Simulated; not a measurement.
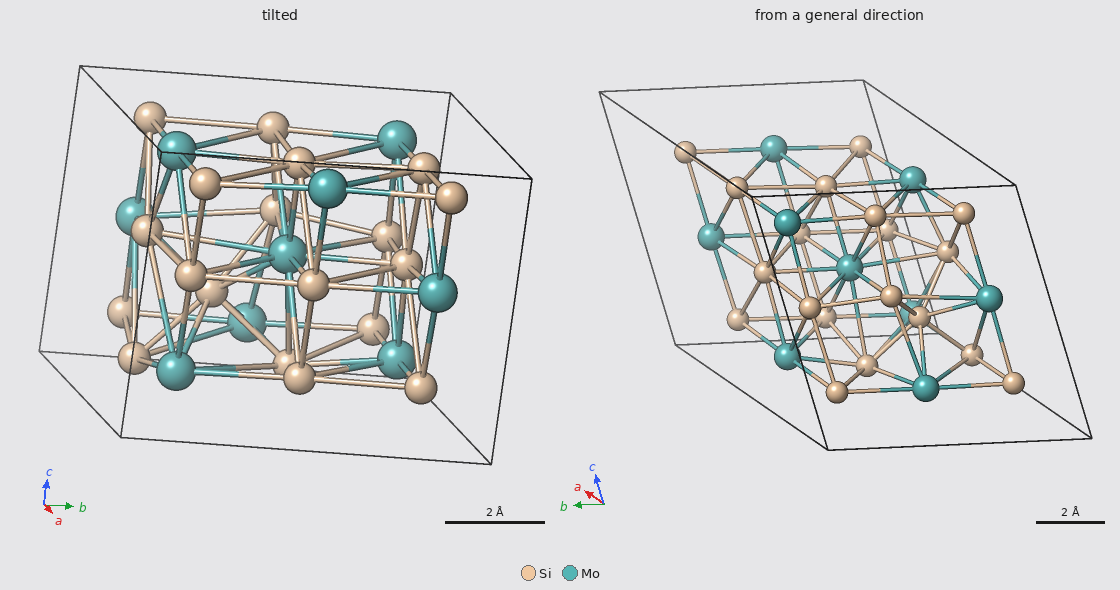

View slightly off an axis and from a general direction, drawn as a ball-and-stick model. The parallelepiped is the supercell. The host is Si$_{2}$Mo, in a cell of 27 sites, and the cell is neutral.

What kind of defect was put in?

Answer. An interstitial silicon atom. It is bonded to four Si and four Mo (about 2.2 Å to Si, 2.6 Å to Mo). Some metal-metal contacts may not be counted.

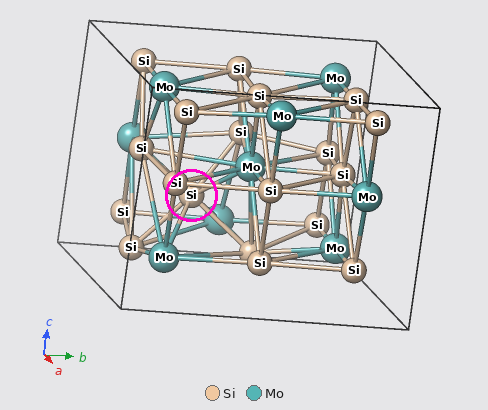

The same cell with a ring at the defect's site.

The atoms were relaxed in the host's cell with DFT PBE, scalar-relativistic, plane waves, PAW.

The PBE relaxation behind this (28 atoms in its input) needed 2.7 min of wall time on 4 threads of Arm Neoverse V1, with a peak memory of 1.4 GiB. The machine was shared with other jobs. The program was a development build.
